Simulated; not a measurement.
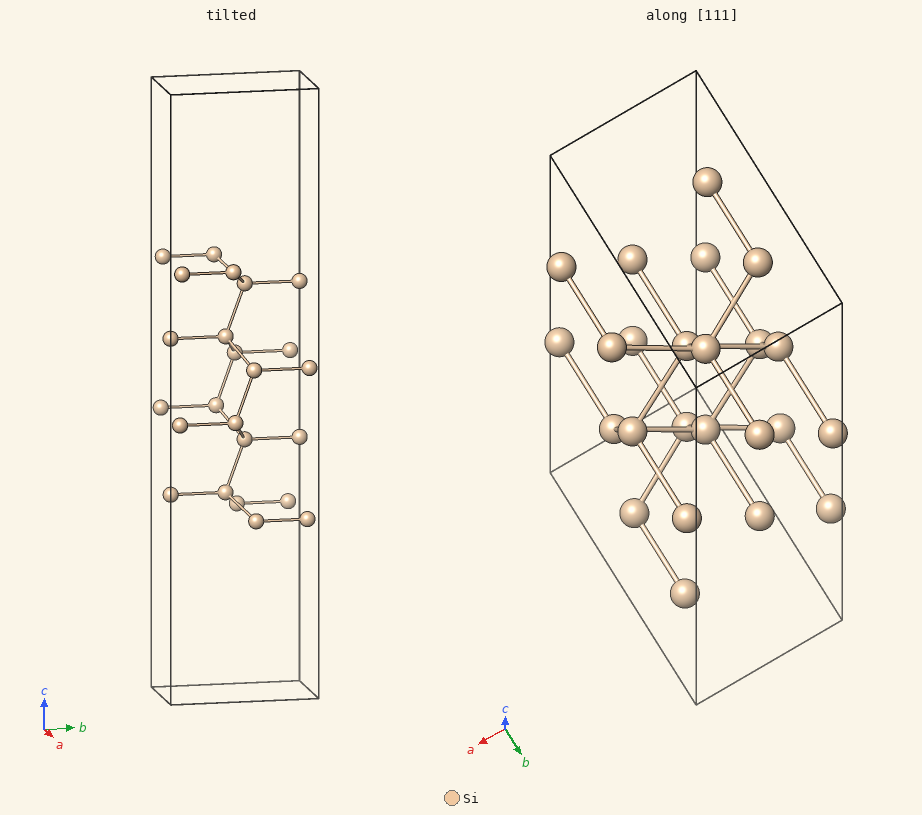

Drawn in the ball-and-stick manner and seen slightly off an axis and along [111]. The parallelepiped is the simulation cell.

Describe the arrangement of the atoms.

- The element is silicon.
- The cell holds 16 atoms.
- With all contacts inside bonding distance counted, the coordination numbers are Si 3 to 4 (mean 3.8).
- The contacts within bonding distance build Si layers parallel to (001).

Origin of the cell: a structure based on an entry of the Materials Project, from which, or from its relaxed cell, a slab was cut. The atoms were relaxed in a fixed cell with DFT r2SCAN, scalar-relativistic, plane waves, PAW.

Run time: the r2SCAN relaxation behind this (16 atoms in its input) took 1.7 min of wall time on 2 threads of AMD EPYC 9R45 (Zen 5), with a peak memory of 2 GiB. The host was shared, and the program was a development build.
